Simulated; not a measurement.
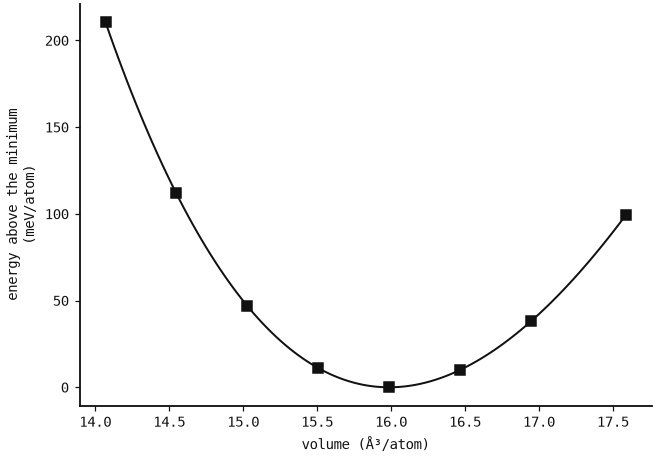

Plotted: energy above the minimum against volume for NbRu, space group P4/mmm (No. 123).

Structure:
```
CELL_PARAMETERS angstrom
3.05912 0.00000 0.00000
0.00000 3.05912 0.00000
0.00000 0.00000 3.41670
ATOMIC_POSITIONS crystal
Nb 0.00000 0.00000 0.00000
Ru 0.50000 0.50000 0.50000
```

Computed with an electronic-structure code: third-order Birch-Murnaghan fit to density functional energies at scaled volumes of the given relaxed cell, shape and atoms relaxed at each volume (as far as symmetry leaves them free); energies count from the fitted minimum; plane waves with PAW datasets, Γ-centred k mesh. Level: PBE, no spin polarisation.

```csv
setting,value
wave cutoff,420 eV
k mesh,14×14×12
occupations,Gaussian
smearing width,0.1 eV
```

From this curve and the settings, what does the calculation give for the pressure at the same points?

The pressure falls from 39.26 GPa at volume 14.069 Å³/atom to −18.19 GPa at 17.586 Å³/atom, and changes sign near 15.99 Å³/atom.

| volume (Å³/atom) | pressure (GPa) |
| --- | --- |
| 14.069 | 39.26 |
| 14.548 | 27.04 |
| 15.028 | 16.58 |
| 15.507 | 7.62 |
| 15.987 | −0.02 |
| 16.467 | −6.53 |
| 16.946 | −12.07 |
| 17.586 | −18.19 |

Wall-clock times with 2 atoms in the input, where recorded: PBE cell relaxation, 5.2 s on one thread of AMD EPYC 9R45 (Zen 5); PBE fixed-volume relaxation (7 runs), 13 to 17 s each on one thread (processor not recorded). The times give a sense of scale, and aren't a controlled comparison. Some hosts were shared, so the times are rough. The program was a development build.
